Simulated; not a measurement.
Ni₃Ge: several calculations on one system

## 1. Vibrations

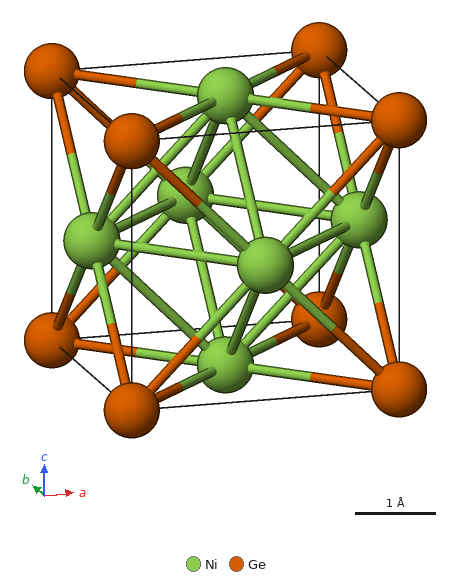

Normal modes of a crystal of Ni₃Ge, space group Pm-3m (No. 221), at the zone centre. A ball-and-stick model of the cell of the calculation, seen slightly off an axis.

The calculation used an electronic-structure code, DFT LDA, scalar-relativistic, plane waves, PAW. Settings: plane-wave cutoff 420 eV; k-point mesh 12 × 12 × 12; occupations fermi dirac; smearing width 0.15 eV; no spin polarisation.

The frequencies depend somewhat on the k-mesh and the smearing.

Which optical modes does it have, at what frequencies, and is it stable there?

Answer. The calculation's cell holds 4 atoms, so there are 9 optical modes, in 3 levels. The optical modes span 2T₁u + T₂u. No level is unstable.

```
level  symmetry  frequency (cm⁻¹)         activity
    1       T₁u               175  infrared-active
    2       T₂u               199           silent
    3       T₁u               305  infrared-active
```

In this calculation the crystal has no gap, so free carriers would screen its infrared response.

The modes drawn as arrows (one member of each degenerate set):

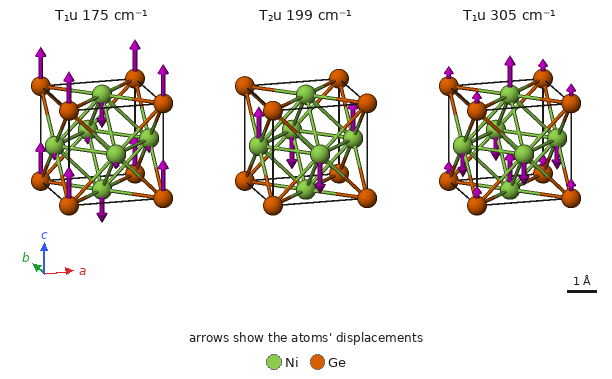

Limits of the set-up: an element that often carries a moment was run without spin polarisation.

## 2. Vibrations

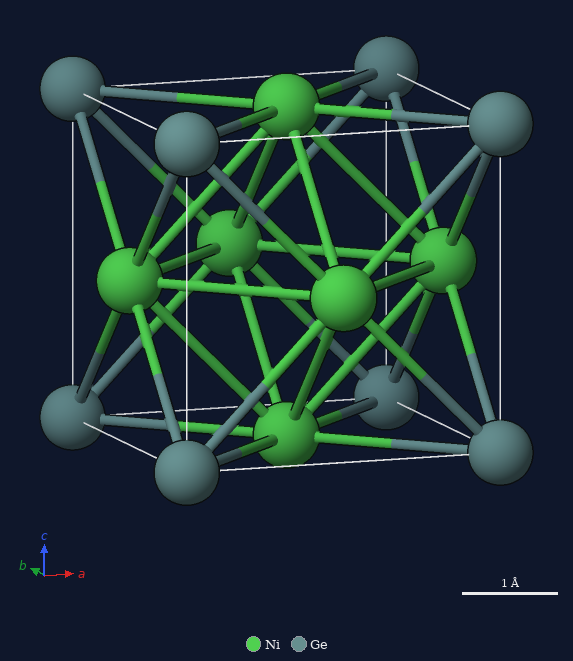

Phonons of crystalline Ni₃Ge at 1.02 times its rest volume, at the zone centre. The picture is a ball-and-stick view of the cell of the calculation, seen slightly off an axis.

These are results of an electronic-structure code, DFT LDA, scalar-relativistic, plane waves, PAW, not measurements.

Input file:
```yaml
crystal:
  lattice:
    - [3.5136576012, 0.0, 0.0]
    - [0.0, 3.5136576012, 0.0]
    - [0.0, 0.0, 3.5136576012]
  atoms:
    - { symbol: Ni, position: [0.5, 0.0, 0.5] }
    - { symbol: Ni, position: [0.0, 0.5, 0.5] }
    - { symbol: Ni, position: [0.5, 0.5, 0.0] }
    - { symbol: Ge, position: [0.0, 0.0, 0.0] }
basis:
  ecutwfc: 420
kpoints:
  mp_grid: { grid: [12, 12, 12] }
hamiltonian:
  xc: lda
scf:
  occupations: { method: fermi_dirac, width: 0.15 }
output:
  eigenvalues: true
phonons:
  method: dfpt
  eigenvectors: true
```

Run as
```bash
dft run input.yaml --threads 2 --pin off --max-ram 6144MiB --backend cpu --events-out ev --progress --plain --runs-dir out
```

The frequencies depend somewhat on the k-mesh and the smearing.

Question: List the optical modes.

Answer: The calculation's cell holds 4 atoms, so there are 9 optical modes, in 3 levels. The optical modes span 2T₁u + T₂u. No level is unstable.

```
level  symmetry  frequency (cm⁻¹)         activity
    1       T₁u               167  infrared-active
    2       T₂u               189           silent
    3       T₁u               292  infrared-active
```

In this calculation the crystal has no gap, so free carriers would screen its infrared response.

The displacement patterns (one member of each degenerate set):

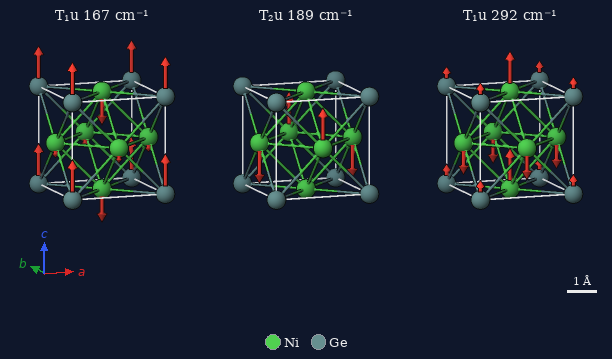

Limits of the set-up: an element that often carries a moment was run without spin polarisation.

## 3. One mode

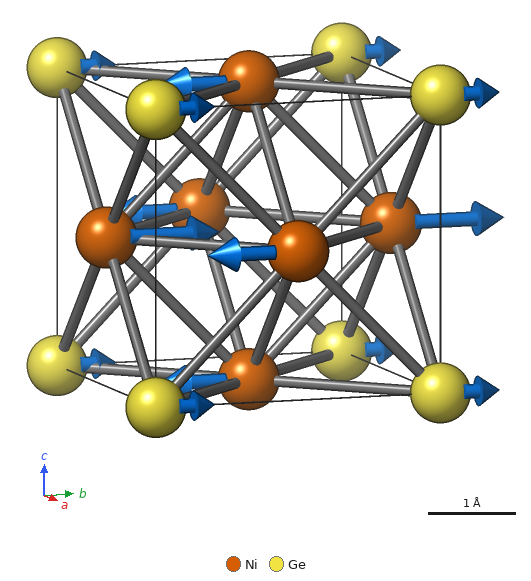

One vibrational mode of solid Ni$_{3}$Ge at 0.98 times its rest volume at the zone centre. The blue arrows are the displacements of the atoms (eigenvector over the root of the mass), of arbitrary overall length and sign. The picture is a ball-and-stick view of the cell of the calculation, seen slightly off an axis.

Theory: DFT LDA, scalar-relativistic, plane waves, PAW. Settings: plane-wave cutoff 420 eV; k-point mesh 12 × 12 × 12; occupations fermi dirac; smearing width 0.15 eV; no spin polarisation.

The frequencies depend somewhat on the k-mesh and the smearing.

Give the symmetry, activity and frequency of this mode.

Answer. This is the T₁u mode (triply degenerate; one member of the set is drawn) at 319 cm⁻¹, the highest optical level, infrared-active by symmetry. All motion is along b; the kinetic energy is shared as Ni 91 %, Ge 9 %. In this calculation the crystal has no gap, so free carriers would screen its infrared response.

Limits of the set-up: an element that often carries a moment was run without spin polarisation.

## 4. Softest mode

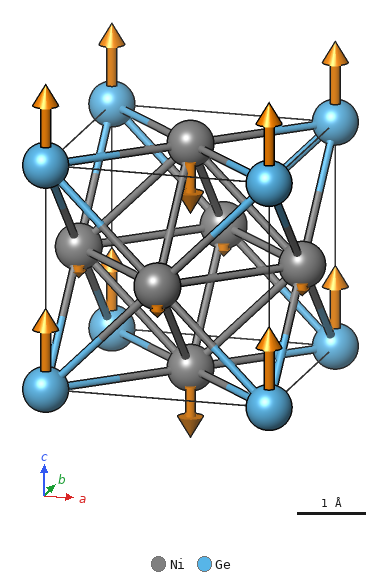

The lowest optical mode of crystalline Ni₃Ge relaxed at 6 GPa, space group Pm-3m (No. 221), at the zone centre. The orange arrows are the displacements of the atoms (eigenvector over the root of the mass), of arbitrary overall length and sign. Style: ball-and-stick. Shown: the cell of the calculation, slightly off an axis.

These are results of an electronic-structure code, DFT LDA, scalar-relativistic, plane waves, PAW, not measurements.

Input
```yaml
crystal:
  lattice:
    - [3.462782699, 0.0, 0.0]
    - [0.0, 3.462782699, 0.0]
    - [0.0, 0.0, 3.462782699]
  atoms:
    - { symbol: Ni, position: [0.5, 0.0, 0.5] }
    - { symbol: Ni, position: [0.0, 0.5, 0.5] }
    - { symbol: Ni, position: [0.5, 0.5, 0.0] }
    - { symbol: Ge, position: [0.0, 0.0, 0.0] }
basis:
  ecutwfc: 420
kpoints:
  mp_grid: { grid: [12, 12, 12] }
hamiltonian:
  xc: lda
scf:
  occupations: { method: fermi_dirac, width: 0.15 }
output:
  eigenvalues: true
phonons:
  method: dfpt
  eigenvectors: true
```

Run as
```bash
dft run input.yaml --threads 2 --pin off --max-ram 6144MiB --backend cpu --events-out ev --progress --plain --runs-dir out
```

The frequencies depend somewhat on the k-mesh and the smearing.

Is this crystal at a minimum with respect to the drawn distortion?

Answer. Yes: this softest mode has a real frequency, and so have all others here. That speaks for this wave vector alone: the rest of the zone isn't judged here. This is the T₁u mode (triply degenerate; one member of the set is drawn) at 23.0 meV, the lowest optical level, infrared-active by symmetry. All motion is along c; the kinetic energy is shared as Ge 62 %, Ni 38 %. In this calculation the crystal has no gap, so free carriers would screen its infrared response.

Limits of the set-up: an element that often carries a moment was run without spin polarisation.

Cost: 4 timed runs behind this (LDA phonon) took 2.1 to 2.2 min of wall time each, on 2 threads of Arm Neoverse V2. The hosts were shared, so the times are rough. The program was a development build.
